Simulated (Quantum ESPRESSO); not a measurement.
## Band-structure run, with input and output: SnO2 (part 1 of 2)

SnO2 (6 atoms in the cell), computed with Kohn-Sham DFT of a periodic cell, PBEsol, GBRV 1.5 PBEsol, no spin polarisation (Quantum ESPRESSO 7.5).

The structure derives from an entry of the Crystallography Open Database.

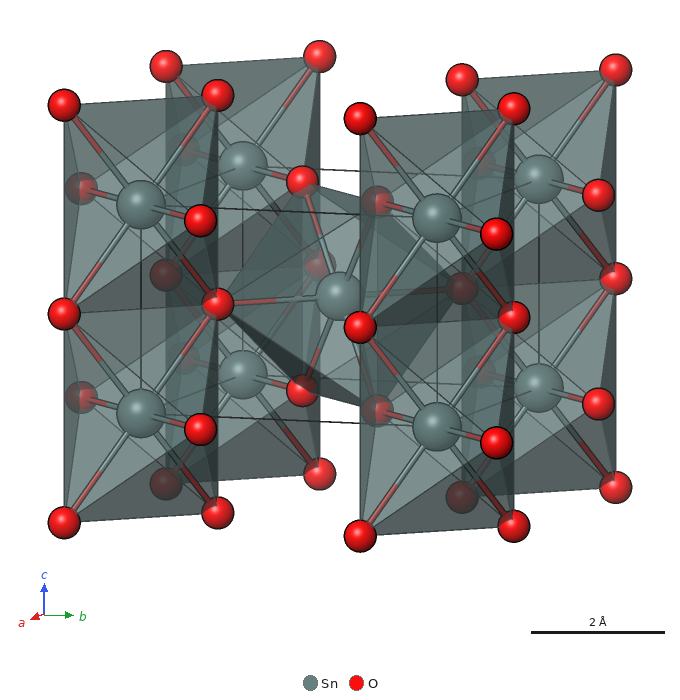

Figure 1. The structure as given in the input (polyhedral view of the cell of the calculation, seen slightly off an axis; polyhedra are completed across the faces of the cell).

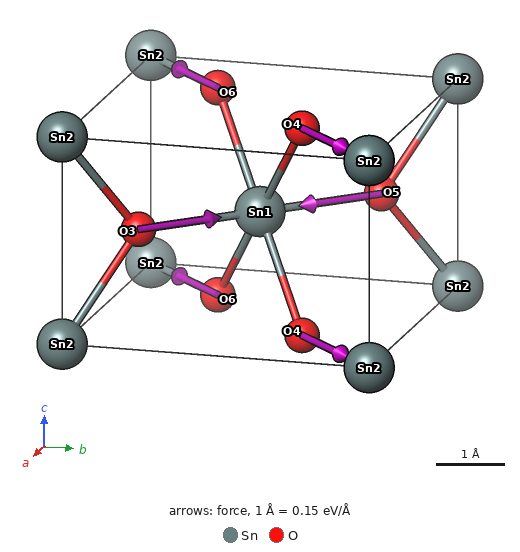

Figure 2. Forces on the atoms as pink arrows (ball-and-stick view of the cell of the calculation, seen slightly off an axis; atoms are numbered from 1 in the order of the input). The largest act on all 4 O atoms (0.21 eV/Å). The geometry is not a stationary point of this energy.

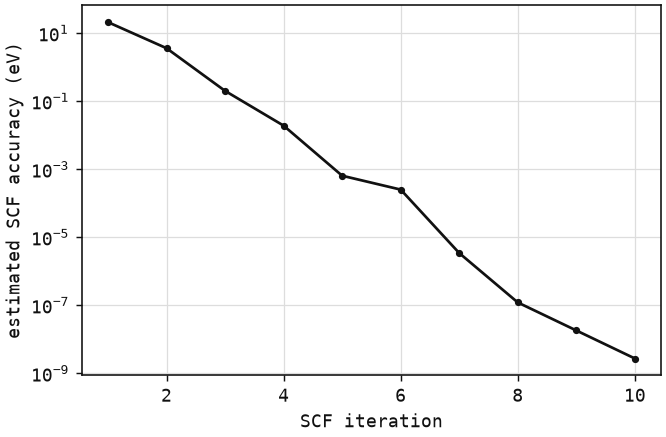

Figure 3. Convergence of the self-consistent field: estimated SCF accuracy against the iteration. The field takes 10 iterations in all.

The input and output of the run follow.

### The input
```
&CONTROL
  calculation = 'scf'
  prefix = 'pwscf'
  outdir = './tmp'
  pseudo_dir = './pseudo'
  tprnfor = .true.
  tstress = .true.
  disk_io = 'low'
/
&SYSTEM
  ibrav = 0
  celldm(1) = 8
  nat = 6
  ntyp = 2
  ecutwfc = 68
  ecutrho = 544
  nbnd = 36
  occupations = 'smearing'
  smearing = 'fd'
  degauss = 0.00367493
/
&ELECTRONS
  conv_thr = 1.2d-09
  electron_maxstep = 120
  mixing_beta = 0.5
/
ATOMIC_SPECIES
Sn   118.7100 sn_pbesol_v1.4.uspp.F.UPF
O     15.9990 o_pbesol_v1.2.uspp.F.UPF
CELL_PARAMETERS alat
  1.1191902973096   0.0000000000000   0.0000000000000
  0.0000000000000   1.1191902973096   0.0000000000000
  0.0000000000000   0.0000000000000   0.7527015370150
ATOMIC_POSITIONS crystal
Sn     0.5000000000    0.5000000000    0.5000000000
Sn     0.0000000000    0.0000000000    0.0000000000
O      0.8071000000    0.1929000000    0.5000000000
O      0.6929000000    0.6929000000    0.0000000000
O      0.1929000000    0.8071000000    0.5000000000
O      0.3071000000    0.3071000000    0.0000000000
K_POINTS automatic
6 6 8 0 0 0
```

### File bands.in
```
&CONTROL
  calculation = 'bands'
  prefix = 'pwscf'
  outdir = './tmp'
  pseudo_dir = './pseudo'
  disk_io = 'low'
  verbosity = 'high'
/
&SYSTEM
  ibrav = 0
  celldm(1) = 8
  nat = 6
  ntyp = 2
  ecutwfc = 68
  ecutrho = 544
  nbnd = 36
  occupations = 'smearing'
  smearing = 'fd'
  degauss = 0.00367493
/
&ELECTRONS
  conv_thr = 1d-08
  electron_maxstep = 120
  mixing_beta = 0.5
  diago_full_acc = .true.
  startingwfc = 'random'
/
ATOMIC_SPECIES
Sn   118.7100 sn_pbesol_v1.4.uspp.F.UPF
O     15.9990 o_pbesol_v1.2.uspp.F.UPF
CELL_PARAMETERS alat
  1.1191902973096   0.0000000000000   0.0000000000000
  0.0000000000000   1.1191902973096   0.0000000000000
  0.0000000000000   0.0000000000000   0.7527015370150
ATOMIC_POSITIONS crystal
Sn     0.5000000000    0.5000000000    0.5000000000
Sn     0.0000000000    0.0000000000    0.0000000000
O      0.8071000000    0.1929000000    0.5000000000
O      0.6929000000    0.6929000000    0.0000000000
O      0.1929000000    0.8071000000    0.5000000000
O      0.3071000000    0.3071000000    0.0000000000
K_POINTS crystal
60
 0.0000000000  0.0000000000  0.0000000000 1
 0.0000000000  0.1250000000  0.0000000000 1
 0.0000000000  0.2500000000  0.0000000000 1
 0.0000000000  0.3750000000  0.0000000000 1
 0.0000000000  0.5000000000  0.0000000000 1
 0.1250000000  0.5000000000  0.0000000000 1
 0.2500000000  0.5000000000  0.0000000000 1
 0.3750000000  0.5000000000  0.0000000000 1
 0.5000000000  0.5000000000  0.0000000000 1
 0.4285714286  0.4285714286  0.0000000000 1
 0.3571428571  0.3571428571  0.0000000000 1
 0.2857142857  0.2857142857  0.0000000000 1
 0.2142857143  0.2142857143  0.0000000000 1
 0.1428571429  0.1428571429  0.0000000000 1
 0.0714285714  0.0714285714  0.0000000000 1
 0.0000000000  0.0000000000  0.0000000000 1
 0.0000000000  0.0000000000  0.0714285714 1
 0.0000000000  0.0000000000  0.1428571429 1
 0.0000000000  0.0000000000  0.2142857143 1
 0.0000000000  0.0000000000  0.2857142857 1
 0.0000000000  0.0000000000  0.3571428571 1
 0.0000000000  0.0000000000  0.4285714286 1
 0.0000000000  0.0000000000  0.5000000000 1
 0.0000000000  0.1000000000  0.5000000000 1
 0.0000000000  0.2000000000  0.5000000000 1
 0.0000000000  0.3000000000  0.5000000000 1
 0.0000000000  0.4000000000  0.5000000000 1
 0.0000000000  0.5000000000  0.5000000000 1
 0.1000000000  0.5000000000  0.5000000000 1
 0.2000000000  0.5000000000  0.5000000000 1
 0.3000000000  0.5000000000  0.5000000000 1
 0.4000000000  0.5000000000  0.5000000000 1
 0.5000000000  0.5000000000  0.5000000000 1
 0.4375000000  0.4375000000  0.5000000000 1
 0.3750000000  0.3750000000  0.5000000000 1
 0.3125000000  0.3125000000  0.5000000000 1
 0.2500000000  0.2500000000  0.5000000000 1
 0.1875000000  0.1875000000  0.5000000000 1
 0.1250000000  0.1250000000  0.5000000000 1
 0.0625000000  0.0625000000  0.5000000000 1
 0.0000000000  0.0000000000  0.5000000000 1
 0.0000000000  0.5000000000  0.0000000000 1
 0.0000000000  0.5000000000  0.0555555556 1
 0.0000000000  0.5000000000  0.1111111111 1
 0.0000000000  0.5000000000  0.1666666667 1
 0.0000000000  0.5000000000  0.2222222222 1
 0.0000000000  0.5000000000  0.2777777778 1
 0.0000000000  0.5000000000  0.3333333333 1
 0.0000000000  0.5000000000  0.3888888889 1
 0.0000000000  0.5000000000  0.4444444444 1
 0.0000000000  0.5000000000  0.5000000000 1
 0.5000000000  0.5000000000  0.0000000000 1
 0.5000000000  0.5000000000  0.0625000000 1
 0.5000000000  0.5000000000  0.1250000000 1
 0.5000000000  0.5000000000  0.1875000000 1
 0.5000000000  0.5000000000  0.2500000000 1
 0.5000000000  0.5000000000  0.3125000000 1
 0.5000000000  0.5000000000  0.3750000000 1
 0.5000000000  0.5000000000  0.4375000000 1
 0.5000000000  0.5000000000  0.5000000000 1
```

Command:
```bash
OMP_NUM_THREADS=1 mpirun -n 2 pw.x -nk 2 -in pw.in > pw.out
OMP_NUM_THREADS=1 mpirun -n 2 pw.x -nk 2 -in bands.in > bands.out
```

### Output
```
This program is part of the open-source Quantum ESPRESSO suite
     for quantum simulation of materials; please cite
         "P. Giannozzi et al., J. Phys.:Condens. Matter 21 395502 (2009);
         "P. Giannozzi et al., J. Phys.:Condens. Matter 29 465901 (2017);
         "P. Giannozzi et al., J. Chem. Phys. 152 154105 (2020);
          URL
     in publications or presentations arising from this work. More details at

     Message from routine setup:
     using ibrav=0 with symmetry is DISCOURAGED, use correct ibrav instead

     K-points division:     npool     =       2
     Subspace diagonalization in iterative solution of the eigenvalue problem:
     a serial algorithm will be used

     G-vector sticks info
     --------------------
     sticks:   dense  smooth     PW     G-vecs:    dense   smooth      PW
     Sum        3457    1741    509               103349    36603    5869

     Using Slab Decomposition

     bravais-lattice index     =            0
     lattice parameter (alat)  =       8.0000  a.u.
     unit-cell volume          =     482.7259 (a.u.)^3
     number of atoms/cell      =            6
     number of atomic types    =            2
     number of electrons       =        52.00
     number of Kohn-Sham states=           36
     kinetic-energy cutoff     =      68.0000  Ry
     charge density cutoff     =     544.0000  Ry
     scf convergence threshold =      1.2E-09
     mixing beta               =       0.5000
     number of iterations used =            8  plain     mixing
     Exchange-correlation= SLA  PW   PSX  PSC
                           (   1   4  10   8   0   0   0)

     celldm(1)=   8.000000  celldm(2)=   0.000000  celldm(3)=   0.000000
     celldm(4)=   0.000000  celldm(5)=   0.000000  celldm(6)=   0.000000

     crystal axes: (cart. coord. in units of alat)
               a(1) = (   1.119190   0.000000   0.000000 )
               a(2) = (   0.000000   1.119190   0.000000 )
               a(3) = (   0.000000   0.000000   0.752702 )

     reciprocal axes: (cart. coord. in units 2 pi/alat)
               b(1) = (  0.893503  0.000000  0.000000 )
               b(2) = (  0.000000  0.893503  0.000000 )
               b(3) = (  0.000000  0.000000  1.328548 )

     PseudoPot. # 1 for Sn read from file:
     sn_pbesol_v1.4.uspp.F.UPF
     Pseudo is Ultrasoft + core correction, Zval = 14.0
     Generated by new atomic code, or converted to UPF format
     Using radial grid of  891 points,  6 beta functions with:
                l(1) =   0
                l(2) =   0
                l(3) =   1
                l(4) =   1
                l(5) =   2
                l(6) =   2
     Q(r) pseudized with  8 coefficients,  rinner =    1.350   1.350   1.350
                                                       1.350   1.350

     PseudoPot. # 2 for O  read from file:
     o_pbesol_v1.2.uspp.F.UPF
     Pseudo is Ultrasoft + core correction, Zval =  6.0
     Generated by new atomic code, or converted to UPF format
     Using radial grid of  737 points,  5 beta functions with:
                l(1) =   0
                l(2) =   0
                l(3) =   1
                l(4) =   1
                l(5) =   2
     Q(r) pseudized with  8 coefficients,  rinner =    0.900   0.900   0.900
                                                       0.900   0.900

     atomic species   valence    mass     pseudopotential
     Sn               14.00   118.71000     Sn( 1.00)
     O                 6.00    15.99900     O ( 1.00)

     16 Sym. Ops., with inversion, found ( 8 have fractional translation)

   Cartesian axes

     site n.     atom                  positions (alat units)
         1        Sn     tau(   1) = (   0.5595951   0.5595951   0.3763508  )
         2        Sn     tau(   2) = (   0.0000000   0.0000000   0.0000000  )
         3        O      tau(   3) = (   0.9032985   0.2158918   0.3763508  )
         4        O      tau(   4) = (   0.7754870   0.7754870   0.0000000  )
         5        O      tau(   5) = (   0.2158918   0.9032985   0.3763508  )
         6        O      tau(   6) = (   0.3437033   0.3437033   0.0000000  )

     number of k points=    50  Fermi-Dirac smearing, width (Ry)=  0.0037
                       cart. coord. in units 2pi/alat
        k(    1) = (   0.0000000   0.0000000   0.0000000), wk =   0.0069444
        k(    2) = (   0.0000000   0.0000000   0.1660685), wk =   0.0138889
        k(    3) = (   0.0000000   0.0000000   0.3321370), wk =   0.0138889
        k(    4) = (   0.0000000   0.0000000   0.4982054), wk =   0.0138889
        k(    5) = (   0.0000000   0.0000000  -0.6642739), wk =   0.0069444
        k(    6) = (   0.0000000   0.1489172   0.0000000), wk =   0.0277778
        k(    7) = (   0.0000000   0.1489172   0.1660685), wk =   0.0555556
        k(    8) = (   0.0000000   0.1489172   0.3321370), wk =   0.0555556
        k(    9) = (   0.0000000   0.1489172   0.4982054), wk =   0.0555556
        k(   10) = (   0.0000000   0.1489172  -0.6642739), wk =   0.0277778
        k(   11) = (   0.0000000   0.2978344   0.0000000), wk =   0.0277778
        k(   12) = (   0.0000000   0.2978344   0.1660685), wk =   0.0555556
        k(   13) = (   0.0000000   0.2978344   0.3321370), wk =   0.0555556
        k(   14) = (   0.0000000   0.2978344   0.4982054), wk =   0.0555556
        k(   15) = (   0.0000000   0.2978344  -0.6642739), wk =   0.0277778
        k(   16) = (   0.0000000  -0.4467515   0.0000000), wk =   0.0138889
        k(   17) = (   0.0000000  -0.4467515   0.1660685), wk =   0.0277778
        k(   18) = (   0.0000000  -0.4467515   0.3321370), wk =   0.0277778
        k(   19) = (   0.0000000  -0.4467515   0.4982054), wk =   0.0277778
        k(   20) = (   0.0000000  -0.4467515  -0.6642739), wk =   0.0138889
        k(   21) = (   0.1489172   0.1489172   0.0000000), wk =   0.0277778
        k(   22) = (   0.1489172   0.1489172   0.1660685), wk =   0.0555556
        k(   23) = (   0.1489172   0.1489172   0.3321370), wk =   0.0555556
        k(   24) = (   0.1489172   0.1489172   0.4982054), wk =   0.0555556
        k(   25) = (   0.1489172   0.1489172  -0.6642739), wk =   0.0277778
        k(   26) = (   0.1489172   0.2978344   0.0000000), wk =   0.0555556
        k(   27) = (   0.1489172   0.2978344   0.1660685), wk =   0.1111111
        k(   28) = (   0.1489172   0.2978344   0.3321370), wk =   0.1111111
        k(   29) = (   0.1489172   0.2978344   0.4982054), wk =   0.1111111
        k(   30) = (   0.1489172   0.2978344  -0.6642739), wk =   0.0555556
        k(   31) = (   0.1489172  -0.4467515   0.0000000), wk =   0.0277778
        k(   32) = (   0.1489172  -0.4467515   0.1660685), wk =   0.0555556
        k(   33) = (   0.1489172  -0.4467515   0.3321370), wk =   0.0555556
        k(   34) = (   0.1489172  -0.4467515   0.4982054), wk =   0.0555556
        k(   35) = (   0.1489172  -0.4467515  -0.6642739), wk =   0.0277778
        k(   36) = (   0.2978344   0.2978344   0.0000000), wk =   0.0277778
        k(   37) = (   0.2978344   0.2978344   0.1660685), wk =   0.0555556
        k(   38) = (   0.2978344   0.2978344   0.3321370), wk =   0.0555556
        k(   39) = (   0.2978344   0.2978344   0.4982054), wk =   0.0555556
        k(   40) = (   0.2978344   0.2978344  -0.6642739), wk =   0.0277778
        k(   41) = (   0.2978344  -0.4467515   0.0000000), wk =   0.0277778
        k(   42) = (   0.2978344  -0.4467515   0.1660685), wk =   0.0555556
        k(   43) = (   0.2978344  -0.4467515   0.3321370), wk =   0.0555556
        k(   44) = (   0.2978344  -0.4467515   0.4982054), wk =   0.0555556
        k(   45) = (   0.2978344  -0.4467515  -0.6642739), wk =   0.0277778
        k(   46) = (  -0.4467515  -0.4467515   0.0000000), wk =   0.0069444
        k(   47) = (  -0.4467515  -0.4467515   0.1660685), wk =   0.0138889
        k(   48) = (  -0.4467515  -0.4467515   0.3321370), wk =   0.0138889
        k(   49) = (  -0.4467515  -0.4467515   0.4982054), wk =   0.0138889
        k(   50) = (  -0.4467515  -0.4467515  -0.6642739), wk =   0.0069444

     Dense  grid:   103349 G-vectors     FFT dimensions: (  72,  72,  48)

     Smooth grid:    36603 G-vectors     FFT dimensions: (  48,  48,  32)

     Check: negative core charge=   -0.000002

     Initial potential from superposition of free atoms

     starting charge      49.9999, renormalised to      52.0000
     Starting wfcs are   34 randomized atomic wfcs +    2 random wfcs

     Self-consistent Calculation

     iteration #  1     ecut=    68.00 Ry     beta= 0.50
     Davidson diagonalization with overlap
     ethr =  1.00E-02,  avg # of iterations =  6.6

     total energy              =    -446.47365594 Ry
     estimated scf accuracy    <       1.57177187 Ry

     iteration #  2     ecut=    68.00 Ry     beta= 0.50
     Davidson diagonalization with overlap
     ethr =  3.02E-03,  avg # of iterations =  2.0

     total energy              =    -446.88164486 Ry
     estimated scf accuracy    <       0.26287570 Ry

     iteration #  3     ecut=    68.00 Ry     beta= 0.50
     Davidson diagonalization with overlap
     ethr =  5.06E-04,  avg # of iterations =  2.2

     total energy              =    -446.92353910 Ry
     estimated scf accuracy    <       0.01462769 Ry

     iteration #  4     ecut=    68.00 Ry     beta= 0.50
     Davidson diagonalization with overlap
     ethr =  2.81E-05,  avg # of iterations =  5.6

     total energy              =    -446.92469599 Ry
     estimated scf accuracy    <       0.00141810 Ry

     iteration #  5     ecut=    68.00 Ry     beta= 0.50
     Davidson diagonalization with overlap
     ethr =  2.73E-06,  avg # of iterations =  4.0

     total energy              =    -446.92494056 Ry
     estimated scf accuracy    <       0.00004713 Ry

     iteration #  6     ecut=    68.00 Ry     beta= 0.50
     Davidson diagonalization with overlap
     ethr =  9.06E-08,  avg # of iterations =  3.4

     total energy              =    -446.92496307 Ry
     estimated scf accuracy    <       0.00001856 Ry

     iteration #  7     ecut=    68.00 Ry     beta= 0.50
     Davidson diagonalization with overlap
     ethr =  3.57E-08,  avg # of iterations =  2.0

     total energy              =    -446.92496636 Ry
     estimated scf accuracy    <       0.00000025 Ry

     iteration #  8     ecut=    68.00 Ry     beta= 0.50
     Davidson diagonalization with overlap
     ethr =  4.72E-10,  avg # of iterations =  4.5

     total energy              =    -446.92496659 Ry
     estimated scf accuracy    <          8.9E-09 Ry

     iteration #  9     ecut=    68.00 Ry     beta= 0.50
     Davidson diagonalization with overlap
     ethr =  1.71E-11,  avg # of iterations =  3.3

     total energy              =    -446.92496660 Ry
     estimated scf accuracy    <          1.3E-09 Ry

     iteration # 10     ecut=    68.00 Ry     beta= 0.50
     Davidson diagonalization with overlap
     ethr =  2.53E-12,  avg # of iterations =  2.2

     End of self-consistent calculation

          k = 0.0000 0.0000 0.0000 (  4571 PWs)   bands (ev):

   -11.6595 -10.9028 -10.6074 -10.5886 -10.5886 -10.4967 -10.4562 -10.3650
   -10.3314 -10.3314  -9.4534  -7.5655  -7.5655  -5.7586   1.2412   5.3085
     5.3085   5.4074   6.2694   7.3615   7.4664   8.1864   8.1864   8.6594
     8.6594   9.4346  10.6262  15.4624  15.6418  15.6418  19.6947  19.9078
    21.4341  21.4341  21.8743  21.9313

          k = 0.0000 0.0000 0.1661 (  4580 PWs)   bands (ev):

   -11.5831 -10.8057 -10.7413 -10.7413 -10.5783 -10.5111 -10.4497 -10.3655
   -10.3527 -10.3527  -9.3740  -7.3128  -7.3128  -5.8780   1.2187   5.2784
     5.4567   5.4567   6.3443   6.3740   7.3473   7.5949   7.5949   8.6937
     8.6937   9.3022  11.6003  15.7955  16.3030  16.3030  18.7617  20.8050
    21.3705  21.3705  21.7019  21.8466

          k = 0.0000 0.0000 0.3321 (  4576 PWs)   bands (ev):

   -11.3825 -11.0519 -11.0519 -10.6454 -10.5067 -10.5005 -10.4324 -10.3938
   -10.3938 -10.3682  -9.0895  -6.7562  -6.7562  -6.2562   1.2199   4.7158
     5.1131   5.8071   5.8071   6.5549   6.5549   6.6790   6.8738   8.5885
     8.5885   8.9270  13.2193  16.2926  17.7493  17.7493  18.1350  21.0737
    21.1387  21.1387  21.6307  21.7962

          k = 0.0000 0.0000 0.4982 (  4616 PWs)   bands (ev):

   -11.3067 -11.3067 -11.1286 -10.7205 -10.4317 -10.4317 -10.4104 -10.4034
   -10.3757 -10.3727  -8.5192  -6.9026  -6.2337  -6.2337   1.4460   3.2221
     5.2060   5.4421   5.4421   6.2275   6.5183   6.5183   7.1560   8.3412
     8.3412   8.3759  14.6092  16.2135  18.2578  19.1801  19.1801  20.1294
    20.7296  20.7296  21.8126  22.4131

          k = 0.0000 0.0000-0.6643 (  4576 PWs)   bands (ev):

   -11.4009 -11.4009 -10.8943 -10.8943 -10.4470 -10.4470 -10.3900 -10.3900
   -10.3398 -10.3398  -7.7230  -7.7230  -6.0199  -6.0199   2.0980   2.0980
     5.1038   5.1038   5.6118   5.6118   6.7952   6.7952   7.7500   7.7500
     8.1574   8.1574  15.5876  15.5876  19.0671  19.0671  20.0256  20.0256
    20.2759  20.2759  22.0208  22.0208

          k = 0.0000 0.1489 0.0000 (  4571 PWs)   bands (ev):

   -11.6173 -10.9490 -10.6071 -10.5867 -10.5866 -10.5350 -10.4493 -10.3702
   -10.3338 -10.3337  -9.3665  -7.7554  -7.3985  -5.8180   1.4203   4.8198
     5.4457   5.5143   6.4386   7.1843   7.6559   8.0996   8.1939   8.2111
     8.6767   9.2926  11.3263  15.2388  15.7537  15.8898  19.9730  20.1723
    21.1749  21.4250  21.8408  21.9668

          k = 0.0000 0.1489 0.1661 (  4560 PWs)   bands (ev):
```

Time and hardware: the PBEsol band structure behind this (6 atoms in its input) took 3.4 min (wall time) on 2 MPI ranks of Intel Xeon Platinum 8259CL (Skylake/Cascade Lake). The host was shared with other jobs.
